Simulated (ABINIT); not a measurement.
Cs2SnI6

Input

```
# Pseudopotentials
pp_dirpath "./"
pseudos "Cs.GGA_PBE-JTH.xml, I.GGA_PBE-JTH.xml, Sn.GGA_PBE-JTH.xml"

# Structure
acell 15.5372427979 15.5372427979 15.5372427979
rprim
     0.0000000000     0.7071067812     0.7071067812
     0.7071067812     0.0000000000     0.7071067812
     0.7071067812     0.7071067812     0.0000000000
ntypat 3
znucl 55 53 50
natom 9
typat 1 1 2 2 2 2 2 2 3
xred
     0.7500000000     0.7500000000     0.7500000000
     0.2500000000     0.2500000000     0.2500000000
     0.7546400000     0.7546400000     0.2453600000
     0.2453600000     0.2453600000     0.7546400000
     0.7546400000     0.2453600000     0.7546400000
     0.2453600000     0.7546400000     0.7546400000
     0.2453600000     0.7546400000     0.2453600000
     0.7546400000     0.2453600000     0.2453600000
     0.0000000000     0.0000000000     0.0000000000

# Plane-wave basis
ecut 20.0
pawecutdg 40.0

# k points
kptopt 1
ngkpt 2 2 2
nshiftk 1
shiftk 0.0 0.0 0.0

# Exchange and correlation
ixc -116133

# Bands and occupations
nband 45
occopt 3
tsmear 0.05 eV

# SCF cycle
nstep 100
tolvrs 1.0e-9

# Output
iomode 3
prtwf 0
prteig 0
prtebands 0
enunit 2
prtvol 2
prtden 1
prtvha 1
prtvclmb 1
prtpot 1
```

Launched as:

```sh
abinit run.abi > log 2>&1
```

Below, planes, directions and counts refer to the conventional cell (a = 11.63 Å, b = 11.63 Å, c = 11.63 Å, α = 90.00°, β = 90.00°, γ = 90.00°).

Space group Fm-3m.

The calculation used ABINIT Kohn-Sham DFT of a periodic cell, PBEsol, JTH PAW PBE v2.0 in ABINIT.

### What can the converged valence pseudo-density tell about the bonding?

Sn–I (2.85 Å): ρ at the midpoint is about 0.37 e/Å³.
Cs–I (4.11 Å): ρ at the midpoint is about 0.04 e/Å³.

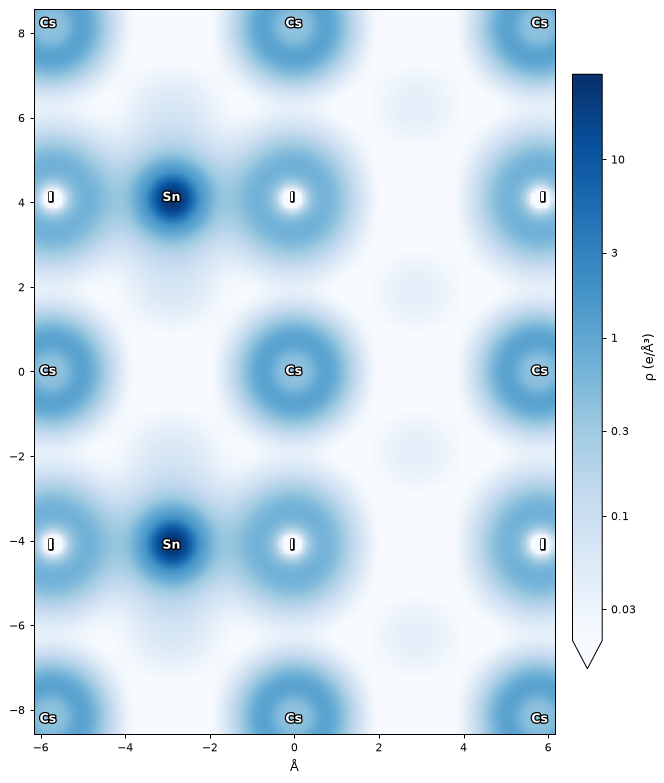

Computed valence pseudo-density on the (101) plane of the conventional cell. 

Core electrons are frozen (PAW), and the valence fields are smoothed inside the atomic spheres.

Time and hardware: a run of the PBEsol single point behind this (9 atoms in its input) took 83 s (wall time) on one thread of Arm Neoverse V2. The host was shared with other jobs, which can slow a run.
